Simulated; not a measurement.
System: HfIr₃, space group Pm-3m (No. 221).

Structure:
```yaml
crystal:
  lattice:
    - [3.90087, 0.00000, 0.00000]
    - [0.00000, 3.90087, 0.00000]
    - [0.00000, 0.00000, 3.90087]
  atoms:
    - { symbol: Hf, position: [0.00000, 0.00000, 0.00000] }
    - { symbol: Ir, position: [0.00000, 0.50000, 0.50000] }
    - { symbol: Ir, position: [0.50000, 0.00000, 0.50000] }
    - { symbol: Ir, position: [0.50000, 0.50000, 0.00000] }
```

One of the inputs:
```
crystal:
  lattice:
    - [3.9008735513, 0.0, 0.0]
    - [0.0, 3.9008735513, 0.0]
    - [0.0, 0.0, 3.9008735513]
  atoms:
    - { symbol: Hf, position: [0.0, 0.0, 0.0] }
    - { symbol: Ir, position: [0.0, 0.5, 0.5] }
    - { symbol: Ir, position: [0.5, 0.0, 0.5] }
    - { symbol: Ir, position: [0.5, 0.5, 0.0] }
basis:
  ecutwfc: 420
kpoints:
  mp_grid: { grid: [12, 12, 12] }
hamiltonian:
  xc: lda
scf:
  occupations: { method: fermi_dirac, width: 0.15 }
output:
  eigenvalues: true
phonons:
  method: dfpt
  eigenvectors: true
```

Launched with:
```bash
dft run input.yaml --threads 1 --pin off --max-ram 3072MiB --backend cpu --events-out ev --progress --plain --runs-dir out
```

Method: mode Grüneisen parameters, minus d ln(frequency) over d ln(volume), from cells at 0.98 and 1.02 times the rest volume with shape and atoms relaxed, modes matched by rank; plane waves with PAW datasets, Γ-centred k mesh. Level: LDA, no spin polarisation.

```
       setting            value
   wave cutoff           420 eV
        k mesh         12×12×12
   occupations      Fermi–Dirac
smearing width          0.15 eV
 phonon method  linear response
        q mesh            1×1×1
```

Describe the result: the mode Grüneisen parameters against frequency.

They run from 2.34 to 2.73; none is negative, so every mode shown stiffens under compression.

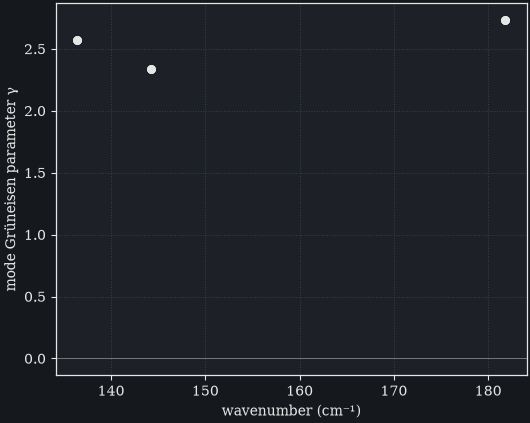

Limits of the calculation: metal sensitive to the k mesh.

Wall times: LDA single point (2 runs, 4 atoms), 13 to 15 s each; LDA cell relaxation (4 atoms), 44 s; LDA phonon run (3 runs), 10 to 16 min each. They ran on one thread of Arm Neoverse V1 or Arm Neoverse V2. The times give a sense of scale, and aren't a controlled comparison. The hosts were shared with other jobs. The program was a development build.
